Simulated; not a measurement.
CaF₂

Input

```
crystal:
  lattice:
    - [0.0, 2.731, 2.731]
    - [2.731, 0.0, 2.731]
    - [2.731, 2.731, 0.0]
  atoms:
    - { symbol: Ca, position: [0.0, 0.0, 0.0] }
    - { symbol: F, position: [0.25, 0.25, 0.25] }
    - { symbol: F, position: [0.75, 0.75, 0.75] }
basis:
  ecutwfc: 462.593566181796
kpoints:
  mp_grid:
    grid: [6, 6, 6]
hamiltonian:
  xc: pbe
scf:
  occupations:
    method: fixed
output:
  write_density: true
  write_potential: true
  volumetric_format: npy
  elf: true
  stress: true
  cutoff_correction: 756.0
```

Run with:

```sh
python run_survey.py
```

Below, planes, directions and counts refer to the conventional cell (a = 5.46 Å, b = 5.46 Å, c = 5.46 Å, α = 90.00°, β = 90.00°, γ = 90.00°).

Space group Fm-3m; computed pressure about 2 GPa in this cell.

Level of theory: DFT PBE, plane waves, PAW.

The density is the valence pseudo-density of a PAW calculation; it isn't the true density close to the nuclei.

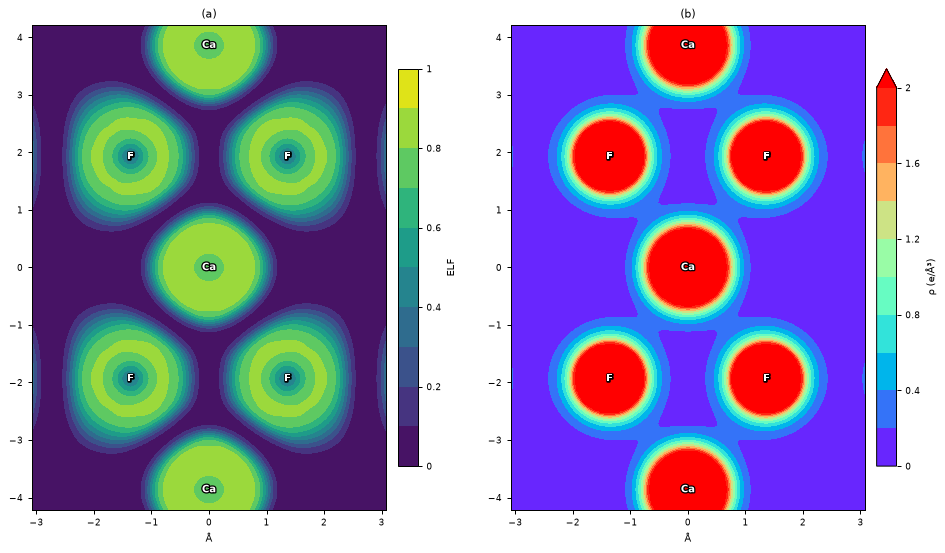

Figure 1. (a) ELF; (b) valence pseudo-density on the (101) plane of the conventional cell.

Describe what can be read from this map.

Answer.
- Atoms in the plane: Ca and F.
- Ca–F (2.37 Å): the density is about 0.22 e/Å³ at the midpoint; the ELF is about 0.05 at the midpoint: a closed-shell, largely ionic contact.
- Between the atoms the lowest density in this plane is 0.006 e/Å³.
- The features right at Ca lie inside the PAW spheres, where the map follows smoothed inner orbitals and isn't to be read closely.

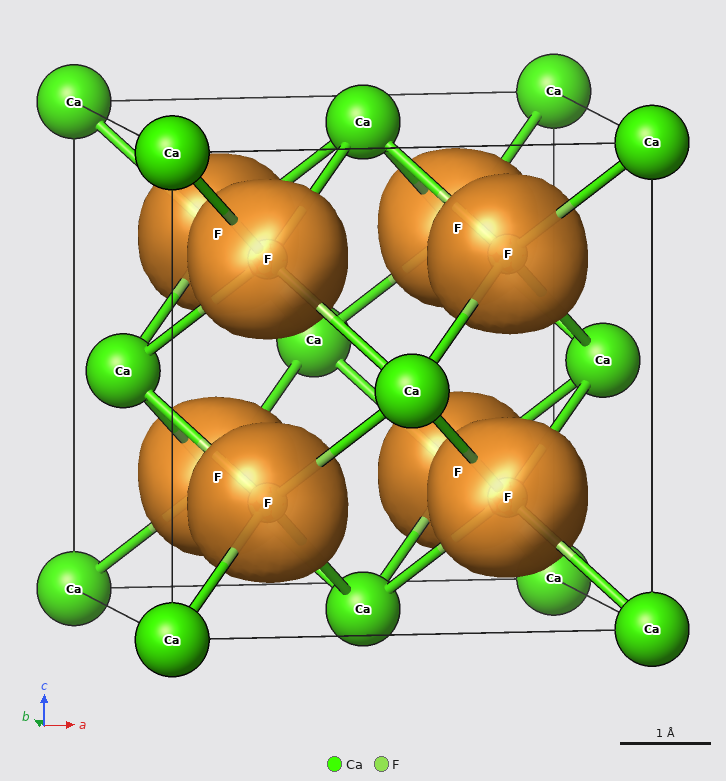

Figure 2. Isosurface of the ELF at 0.6 (orange), seen slightly off an axis. Core shells and regions of very low density are left out. Sticks mark near contacts.

Identify the bonds, lone pairs and shells in this picture.

Answer. The ELF exceeds this value in eight regions wrapped around F (the valence shell of each), counted in one cell of 12 atoms. Regions shared between cells count once.

Does the calculation make it a metal, or give it a gap?

Answer. It is gapped, with a Kohn–Sham gap of 7.3 eV on the k-point mesh (the band edges may lie off the mesh, which would make the gap smaller).

Timing: the run behind this (3 atoms in its input) needed 1.2 s (wall time) on one thread of Arm Neoverse V1. The host was shared with other jobs. The program was a development build.
